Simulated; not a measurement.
# SnI4 (Pa-3): seeking the equilibrium cell

Aim: the volume at which the pressure of SnI4 (Pa-3) vanishes.

Program: an electronic-structure code. Level of theory: DFT PBE, scalar-relativistic, plane waves, PAW. These are calculated values, not measurements.

The runs add the D3(BJ) dispersion term to the functional named.

## (1) Starting point

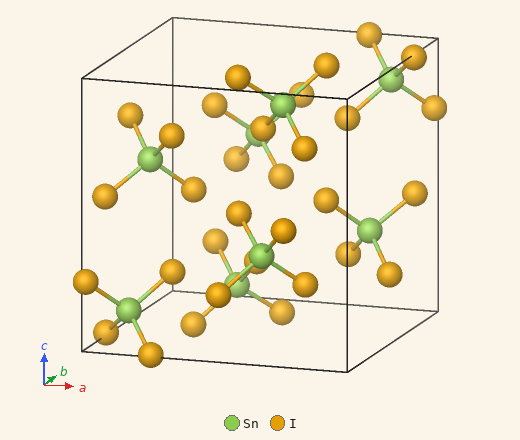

Start, viewed slightly off an axis; tin green, iodine amber.

As a file:

```cif
data_structure
_symmetry_space_group_name_H-M 'Pa-3'
_symmetry_Int_Tables_number 205
_cell_length_a 12.6159
_cell_length_b 12.6159
_cell_length_c 12.6159
_cell_angle_alpha 90.000
_cell_angle_beta 90.000
_cell_angle_gamma 90.000
_cell_volume 2007.94
loop_
_atom_site_label
_atom_site_type_symbol
_atom_site_symmetry_multiplicity
_atom_site_Wyckoff_symbol
_atom_site_fract_x
_atom_site_fract_y
_atom_site_fract_z
_atom_site_occupancy
Sn1 Sn 8 c 0.13170 0.13170 0.13170 1
I1 I 8 c 0.25461 0.25461 0.25461 1
I2 I 24 d 0.01338 0.00412 0.25516 1
```

## (2) First run, at the start cell

Contents of input.yaml:

```yaml
crystal:
  lattice:
    - [12.61586996, 0.0, 0.0]
    - [0.0, 12.61586996, 0.0]
    - [0.0, 0.0, 12.61586996]
  atoms:
    - { symbol: Sn, position: [0.1317022, 0.1317022, 0.1317022] }
    - { symbol: Sn, position: [0.3682978, 0.8682978, 0.6317022] }
    - { symbol: Sn, position: [0.6317022, 0.3682978, 0.8682978] }
    - { symbol: Sn, position: [0.8682978, 0.6317022, 0.3682978] }
    - { symbol: Sn, position: [0.8682978, 0.8682978, 0.8682978] }
    - { symbol: Sn, position: [0.6317022, 0.1317022, 0.3682978] }
    - { symbol: Sn, position: [0.3682978, 0.6317022, 0.1317022] }
    - { symbol: Sn, position: [0.1317022, 0.3682978, 0.6317022] }
    - { symbol: I, position: [0.25461201, 0.25461201, 0.25461201] }
    - { symbol: I, position: [0.24538799, 0.74538799, 0.75461201] }
    - { symbol: I, position: [0.75461201, 0.24538799, 0.74538799] }
    - { symbol: I, position: [0.74538799, 0.75461201, 0.24538799] }
    - { symbol: I, position: [0.74538799, 0.74538799, 0.74538799] }
    - { symbol: I, position: [0.75461201, 0.25461201, 0.24538799] }
    - { symbol: I, position: [0.24538799, 0.75461201, 0.25461201] }
    - { symbol: I, position: [0.25461201, 0.24538799, 0.75461201] }
    - { symbol: I, position: [0.01337863, 0.00411796, 0.2551588] }
    - { symbol: I, position: [0.2551588, 0.01337863, 0.00411796] }
    - { symbol: I, position: [0.00411796, 0.2551588, 0.01337863] }
    - { symbol: I, position: [0.49588204, 0.7448412, 0.51337863] }
    - { symbol: I, position: [0.7551588, 0.48662137, 0.99588204] }
    - { symbol: I, position: [0.99588204, 0.7551588, 0.48662137] }
    - { symbol: I, position: [0.2448412, 0.98662137, 0.50411796] }
    - { symbol: I, position: [0.7448412, 0.51337863, 0.49588204] }
    - { symbol: I, position: [0.50411796, 0.2448412, 0.98662137] }
    - { symbol: I, position: [0.51337863, 0.49588204, 0.7448412] }
    - { symbol: I, position: [0.98662137, 0.50411796, 0.2448412] }
    - { symbol: I, position: [0.48662137, 0.99588204, 0.7551588] }
    - { symbol: I, position: [0.98662137, 0.99588204, 0.7448412] }
    - { symbol: I, position: [0.7448412, 0.98662137, 0.99588204] }
    - { symbol: I, position: [0.99588204, 0.7448412, 0.98662137] }
    - { symbol: I, position: [0.50411796, 0.2551588, 0.48662137] }
    - { symbol: I, position: [0.2448412, 0.51337863, 0.00411796] }
    - { symbol: I, position: [0.00411796, 0.2448412, 0.51337863] }
    - { symbol: I, position: [0.7551588, 0.01337863, 0.49588204] }
    - { symbol: I, position: [0.2551588, 0.48662137, 0.50411796] }
    - { symbol: I, position: [0.49588204, 0.7551588, 0.01337863] }
    - { symbol: I, position: [0.48662137, 0.50411796, 0.2551588] }
    - { symbol: I, position: [0.01337863, 0.49588204, 0.7551588] }
    - { symbol: I, position: [0.51337863, 0.00411796, 0.2448412] }
basis:
  ecutwfc: 420
  ecutrho_ratio: 4
kpoints:
  mp_grid: { grid: [2, 2, 2] }
hamiltonian:
  xc: pbe
  dispersion: d3bj
scf:
  occupations: { method: gaussian, width: 0.05 }
output:
  forces: true
  stress: true
  eigenvalues: true
relax:
  f_tol: 0.01
  max_steps: 60
  cell: { stress_tol: 0.04 }
```

Run with:

```bash
dft run input.yaml --threads 8 --pin off --max-ram 22528MiB --backend cpu --events-out ev --progress --plain --runs-dir out
```

What it wrote:

```text
Warning: RAYON_NUM_THREADS=8 ignored (pool sized by the plan → 8); use --threads N
Engine: dft, x86_64-unknown-linux-gnu
Pseudopotentials: kind: paw
Pseudopotential: Sn, paw, valence charge 14, recommended cutoff 420 eV (normal), Sn.paw
Pseudopotential: I, paw, valence charge 17, recommended cutoff 420 eV (normal), I.paw
Functional definition: PBE
  parameter kappa = 0.804
  parameter beta = 0.06672455060314922
  exchange = pbe_x(kappa = kappa, mu = beta*pi^2/3)
  correlation = pbe_c(beta = beta)
Crystal: 40 atoms, lattice volume = 2007.944 Å³
Basis set: ecut = 420 eV, 39127 PW (Γ), exchange–correlation on 180×180×180 points (8 copies of the dense FFT grid, shifted against one another)
Bands: 394, of which v1, the nominal top of the filled ones, is band 328 counted from 1 (327 counted from 0)
Symmetry: 24 space group operations
Space group: Pa-3 (ITA 205), of the structure as read, at distance tolerance 1.3e-4 Å
k-points: 4 of 8
Non-local potential: Sn, projectors of the file, l = 0: 2, l = 1: 2, l = 2: 2, l = 3: 2
Non-local potential: I, projectors of the file, l = 0: 2, l = 1: 2, l = 2: 2, l = 3: 2
PAW form: soft (Blöchl's): semilocal exchange-correlation on the pseudo side does not see the compensation charge
PAW one-centre angular grid: Sn, 590 points (default); XC on 64 Gauss nodes
PAW one-centre angular grid: I, 590 points (default); XC on 64 Gauss nodes
Initial density: superposition of atomic densities (neutral atoms: chi_scale 0, normalization atom), corrected by the library's trained network
Initial wavefunctions: pseudopotential atomic-orbital guess
Functional: x = pbe(κ = 0.804, μ = 0.2195149727645171), c = pbe(β = 0.06672455060314922)
SCF iter   1: F=—  HF=-288630.833313 eV  |F-HF|=—  |Δ(HF+E_count)|=         —  Δρ=8.20e-4  dr2=1.79e-2  ethr=1.77e-3  ⟨swp⟩=7.0  Hψ=6427  notcnv=0  defer=123
preconditioner: auto → Resta (q_TF=auto, 2.264 Å⁻¹)  ε∞=2.9  [insulator: Δε(μ)=2.036 eV  Ē_g=9.613 eV  σ=0.050 eV  W_gap=1.00  n_scr=388 (ndim 8)  ℏωp=13.3 eV  f_vac=0.214  D(μ)=0.00/eV (n_scr^D=0)  ε∞_Penn≈2.9]
SCF iter   2: F=—  HF=-288630.818802 eV  |F-HF|=—  |Δ(HF+E_count)|=   1.45e-2  Δρ=4.53e-4  dr2=3.55e-3  ethr=2.73e-6  ⟨swp⟩=3.0  Hψ=3799  notcnv=0  defer=201
SCF iter   3: F=—  HF=-288630.821152 eV  |F-HF|=—  |Δ(HF+E_count)|=   2.35e-3  Δρ=1.99e-4  dr2=7.95e-4  ethr=5.42e-7  ⟨swp⟩=2.0  Hψ=2016  notcnv=0  defer=201
SCF iter   4: F=—  HF=-288630.822806 eV  |F-HF|=—  |Δ(HF+E_count)|=   1.65e-3  Δρ=5.43e-5  dr2=8.95e-5  ethr=1.21e-7  ⟨swp⟩=2.0  Hψ=2016  notcnv=0  defer=201
SCF iter   5: F=—  HF=-288630.822826 eV  |F-HF|=—  |Δ(HF+E_count)|=   2.00e-5  Δρ=1.62e-5  dr2=1.44e-5  ethr=1.36e-8  ⟨swp⟩=2.0  Hψ=2016  notcnv=0  defer=201
SCF iter   6: F=—  HF=-288630.822832 eV  |F-HF|=—  |Δ(HF+E_count)|=   5.64e-6  Δρ=5.66e-6  dr2=7.33e-7  ethr=2.19e-9  ⟨swp⟩=3.0  Hψ=2729  notcnv=0  defer=201
SCF iter   7: F=-288630.822834 eV  HF=-288630.822834 eV  |F-HF|=1.22e-7  |Δ(HF+E_count)|=   1.63e-6  Δρ=1.49e-6  dr2=5.30e-8  ethr=1.52e-11  ⟨swp⟩=18.5  Hψ=10667  notcnv=0
SCF 1 converged in 7 iterations: F = -288630.822834 eV  dr2 = 5.30e-8
relax step   1: F+E_penalty+E_count = -288630.82283382 eV  Δ(F+E_penalty+E_count) = +0.000e0 eV  max|allowed force component| = 1.180e-1 eV/Å  Δτ_max = 0.0000 Å  P = -0.160 GPa  Ω = 2007.944 Å³  (7 SCF iters, dr2 threshold 1.00e-7 eV, accepted)
[... 14 lines left out ...]
relax step   2: F+E_penalty+E_count = -288631.40709765 eV  Δ(F+E_penalty+E_count) = -5.843e-1 eV  max|allowed force component| = 4.352e-2 eV/Å  Δτ_max = 0.1560 Å  P = +0.044 GPa  Ω = 1756.729 Å³  energy of the carried Pulay correction = +3.083e-2 eV  (7 SCF iters, dr2 threshold 8.70e-7 eV, accepted)
[... 30 lines left out ...]
relax step   4: F+E_penalty+E_count = -288631.44800628 eV  Δ(F+E_penalty+E_count) = -4.091e-2 eV  max|allowed force component| = 4.260e-2 eV/Å  Δτ_max = 0.0934 Å  P = +0.037 GPa  Ω = 1761.403 Å³  energy of the carried Pulay correction = +3.022e-2 eV  (11 SCF iters, accepted)
[... 24 lines left out ...]
relax step   6: F+E_penalty+E_count = -288631.46068262 eV  Δ(F+E_penalty+E_count) = -3.413e-3 eV  max|allowed force component| = 1.707e-2 eV/Å  Δτ_max = 0.0115 Å  P = -0.001 GPa  Ω = 1763.873 Å³  energy of the carried Pulay correction = +2.990e-2 eV  (7 SCF iters, dr2 threshold 1.68e-8 eV, accepted)
[... 22 lines left out ...]
relax step   8: F+E_penalty+E_count = -288631.43482609 eV  Δ(F+E_penalty+E_count) = +2.678e-2 eV  max|allowed force component| = 6.206e-3 eV/Å  Δτ_max = 0.0000 Å  P = -0.005 GPa  Ω = 1761.711 Å³  stress off target by 5.05e-3 GPa  SCF on the basis re-selected at this cell (its energy is not comparable with the rows above)  (6 SCF iters)
[... 1 line left out ...]
SCF converged after 6 iterations
Free energy (F): -288631.434826 eV
Harris-Foulkes:  -288631.434826 eV  (|F-HF|=1.75e-10)
Internal energy: -288631.434826 eV  (E = F + TS)
E sigma→0 (E₀):  -288631.434826 eV
Fermi energy:    4.827218 eV
--- Per-component energies (eV) ---
  E_band       = -14215.515088
  E_kinetic    = 7519.284223
  E_local      = -78743.599078  (includes V_loc(G=0)·N_el)
  E_nonlocal   = -3167.320604
  E_hartree    = 40606.656414
  E_xc         = -7133.268449
  E_vxc        = -4850.302966  (∫ρ·V_xc dr)
  E_paw        = -187222.841665  (= ΣΔE_a)
  E_vpaw       = -16186.888338  (= ΣTr[D̂ρ^β])
  E_aug_tail   = -0.000209  (compensation charges beyond the density's cutoff)
  E_ewald      = -60479.159383
  E_disp       = -11.186076  (pairwise vdW)
  E_smearing   = -0.000000  (= −TS)
  E_closure    = 0.000000  (closes the sum)
  Σ components = -288631.434826   (vs F -288631.434826, Δ=0.00e0)
--- Forces (eV/Å), atoms counted from 1 ---
  atom   1  Sn    -0.00620600    -0.00620600    -0.00620600
  atom   2  Sn     0.00620600     0.00620600    -0.00620600
  atom   3  Sn    -0.00620600     0.00620600     0.00620600
  atom   4  Sn     0.00620600    -0.00620600     0.00620600
  atom   5  Sn     0.00620600     0.00620600     0.00620600
  atom   6  Sn    -0.00620600    -0.00620600     0.00620600
  atom   7  Sn     0.00620600    -0.00620600    -0.00620600
  atom   8  Sn    -0.00620600     0.00620600    -0.00620600
  atom   9  I      0.00476726     0.00476726     0.00476726
  atom  10  I     -0.00476726    -0.00476726     0.00476726
  atom  11  I      0.00476726    -0.00476726    -0.00476726
  atom  12  I     -0.00476726     0.00476726    -0.00476726
  atom  13  I     -0.00476726    -0.00476726    -0.00476726
  atom  14  I      0.00476726     0.00476726    -0.00476726
  atom  15  I     -0.00476726     0.00476726     0.00476726
  atom  16  I      0.00476726    -0.00476726     0.00476726
  atom  17  I      0.00190833     0.00272970    -0.00063286
  atom  18  I     -0.00063286     0.00190833     0.00272970
  atom  19  I      0.00272970    -0.00063286     0.00190833
  atom  20  I     -0.00272970     0.00063286     0.00190833
  atom  21  I     -0.00063286    -0.00190833    -0.00272970
  atom  22  I     -0.00272970    -0.00063286    -0.00190833
  atom  23  I      0.00063286    -0.00190833     0.00272970
  atom  24  I      0.00063286     0.00190833    -0.00272970
  atom  25  I      0.00272970     0.00063286    -0.00190833
  atom  26  I      0.00190833    -0.00272970     0.00063286
  atom  27  I     -0.00190833     0.00272970     0.00063286
  atom  28  I     -0.00190833    -0.00272970    -0.00063286
  atom  29  I     -0.00190833    -0.00272970     0.00063286
  atom  30  I      0.00063286    -0.00190833    -0.00272970
  atom  31  I     -0.00272970     0.00063286    -0.00190833
  atom  32  I      0.00272970    -0.00063286    -0.00190833
  atom  33  I      0.00063286     0.00190833     0.00272970
  atom  34  I      0.00272970     0.00063286     0.00190833
  atom  35  I     -0.00063286     0.00190833    -0.00272970
  atom  36  I     -0.00063286    -0.00190833     0.00272970
  atom  37  I     -0.00272970    -0.00063286     0.00190833
  atom  38  I     -0.00190833     0.00272970    -0.00063286
  atom  39  I      0.00190833    -0.00272970    -0.00063286
  atom  40  I      0.00190833     0.00272970     0.00063286
  max |Σ_I F_I| component: 2.82e-18 eV/Å
--- Stress (GPa, compression-positive) ---
       -0.005050       0.000000      -0.000000
        0.000000      -0.005050      -0.000000
       -0.000000      -0.000000      -0.005050
  P = ⅓ Tr σ = -0.0050 GPa (-0.050 kbar)
--- Band table (eV) ---
[... 4 lines left out ...]
--- Relaxed structure (7 steps of the walk, 6 accepted, 1 SCFs on fresh bases) ---
  F+E_penalty+E_count = -288631.43482609 eV   max|allowed force component| = 6.206e-3 eV/Å   (the final SCF, on the basis selected at the relaxed cell)
  cell:  # Å, volume = 1761.7113 Å³
    - [12.077533390669045, 4.65433069893582e-34, 4.108650548026103e-33]
    - [4.060502299416422e-33, 12.077533390669045, 0.0]
    - [4.108650548026103e-33, 0.0, 12.077533390669045]
  atoms:
    - { symbol: Sn, position: [0.1274031843608163, 0.1274031843608163, 0.1274031843608163] }
    - { symbol: Sn, position: [0.37259681563918373, 0.8725968156391836, 0.6274031843608163] }
    - { symbol: Sn, position: [0.6274031843608163, 0.37259681563918373, 0.8725968156391836] }
    - { symbol: Sn, position: [0.8725968156391836, 0.6274031843608163, 0.37259681563918373] }
    - { symbol: Sn, position: [0.8725968156391836, 0.8725968156391836, 0.8725968156391836] }
    - { symbol: Sn, position: [0.6274031843608163, 0.1274031843608163, 0.37259681563918373] }
    - { symbol: Sn, position: [0.37259681563918373, 0.6274031843608163, 0.1274031843608163] }
    - { symbol: Sn, position: [0.1274031843608163, 0.37259681563918373, 0.6274031843608163] }
    - { symbol: I, position: [0.2565537883862454, 0.2565537883862454, 0.2565537883862454] }
    - { symbol: I, position: [0.24344621161375463, 0.7434462116137546, 0.7565537883862454] }
    - { symbol: I, position: [0.7565537883862454, 0.24344621161375463, 0.7434462116137546] }
    - { symbol: I, position: [0.7434462116137546, 0.7565537883862454, 0.24344621161375463] }
    - { symbol: I, position: [0.7434462116137546, 0.7434462116137546, 0.7434462116137546] }
    - { symbol: I, position: [0.7565537883862454, 0.2565537883862454, 0.24344621161375463] }
    - { symbol: I, position: [0.24344621161375463, 0.7565537883862454, 0.2565537883862454] }
    - { symbol: I, position: [0.2565537883862454, 0.24344621161375463, 0.7565537883862454] }
    - { symbol: I, position: [0.0013829986231697464, -0.004423957581576872, 0.2579497471465091] }
    - { symbol: I, position: [0.2579497471465091, 0.0013829986231697457, -0.004423957581576869] }
    - { symbol: I, position: [-0.004423957581576872, 0.2579497471465091, 0.0013829986231697477] }
    - { symbol: I, position: [0.5044239575815769, 0.7420502528534909, 0.5013829986231696] }
    - { symbol: I, position: [0.757949747146509, 0.49861700137683024, 1.0044239575815768] }
    - { symbol: I, position: [1.0044239575815768, 0.757949747146509, 0.49861700137683024] }
    - { symbol: I, position: [0.24205025285349085, 0.9986170013768302, 0.4955760424184231] }
    - { symbol: I, position: [0.7420502528534909, 0.5013829986231696, 0.5044239575815769] }
    - { symbol: I, position: [0.4955760424184231, 0.24205025285349085, 0.9986170013768302] }
    - { symbol: I, position: [0.5013829986231696, 0.5044239575815769, 0.7420502528534909] }
    - { symbol: I, position: [0.9986170013768302, 0.4955760424184231, 0.24205025285349085] }
    - { symbol: I, position: [0.49861700137683024, 1.0044239575815768, 0.757949747146509] }
    - { symbol: I, position: [0.9986170013768302, 1.0044239575815768, 0.7420502528534909] }
    - { symbol: I, position: [0.7420502528534909, 0.9986170013768302, 1.0044239575815768] }
    - { symbol: I, position: [1.0044239575815768, 0.7420502528534909, 0.9986170013768302] }
    - { symbol: I, position: [0.4955760424184231, 0.2579497471465091, 0.49861700137683024] }
    - { symbol: I, position: [0.24205025285349085, 0.5013829986231696, -0.00442395758157687] }
    - { symbol: I, position: [-0.004423957581576873, 0.24205025285349085, 0.5013829986231696] }
    - { symbol: I, position: [0.757949747146509, 0.0013829986231697457, 0.5044239575815769] }
    - { symbol: I, position: [0.2579497471465091, 0.49861700137683024, 0.4955760424184231] }
    - { symbol: I, position: [0.5044239575815769, 0.757949747146509, 0.001382998623169744] }
    - { symbol: I, position: [0.49861700137683024, 0.4955760424184231, 0.2579497471465091] }
    - { symbol: I, position: [0.001382998623169744, 0.5044239575815769, 0.757949747146509] }
    - { symbol: I, position: [0.5013829986231696, -0.004423957581576872, 0.24205025285349085] }
```

It took 3 min on 8 threads of Intel Xeon 6975P-C (Granite Rapids), shared host; peak memory 12 GiB.

How the relaxation went:

```tsv
step	energy from step 1 (meV/atom)	largest force component (eV/Å)	pressure (GPa)	volume (Å³/atom)
1	0.0	0.118	-0.16	50.199
2	-14.6	0.044	0.04	43.918
3	-11.4	0.091	-0.02	43.692
4	-15.6	0.043	0.04	44.035
5	-15.9	0.016	-0.01	44.185
6	-15.9	0.017	0.00	44.097
7	-16.0	0.006	0.00	44.043
8	-15.3	0.006	-0.01	44.043
```

Step 1 is the start. Step 3 was tried and not accepted. Step 8 repeats the geometry before it on a plane-wave basis chosen anew for the final cell, which shifts the energy by +0.7 meV/atom.

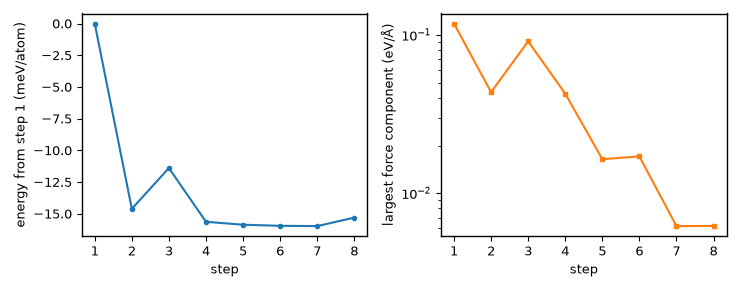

Energy (left) and largest force (right) by step.

In short: volume 44.043 Å³/atom, pressure -0.01 GPa, gap on the mesh 1.70 eV.

[end of part 1 of 2]
